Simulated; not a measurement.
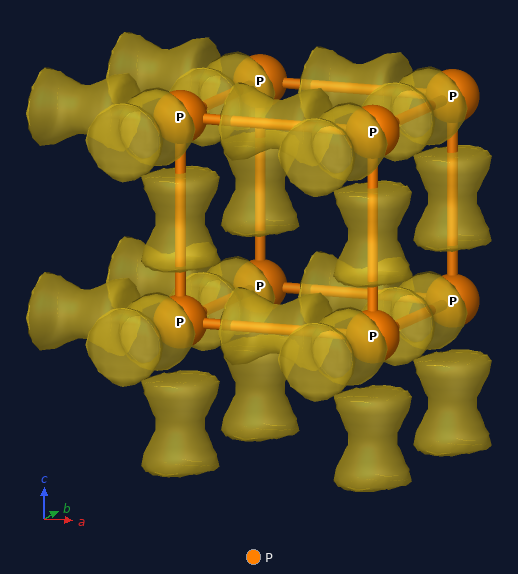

The picture shows: P. Isosurface of the ELF at 0.75 (yellow), seen slightly off an axis. Only the valence region is drawn (cores and ρ < 0.01 e/Å³ removed). Sticks mark near contacts.

Space group Pm-3m; computed pressure about 2 GPa in this cell; computed without spin polarisation.

Level of theory: DFT PBEsol+D3(BJ), scalar-relativistic, plane waves, PAW.

In a PAW calculation such maps are meaningful between the atoms, not at the nuclei.

Q: Identify the bonds, lone pairs and shells in this picture.

A: The surface consists of three regions between bonded P–P atoms, counted in one cell of 1 atoms. Any copies at cell faces, edges or corners count once.

Values along the shortest contacts:
P–P (2.38 Å): the ELF peaks at about 0.85 between the atoms.

Q: Metal or insulator at this level of theory?

A: It has no gap at the Fermi level at this level of theory.

Time and hardware: the run behind this took 25 s of wall time on one thread of Intel Xeon Platinum 8259CL (Skylake/Cascade Lake), with a peak memory of 0.42 GiB. The host was shared, so the time is rough. The program was a development build.
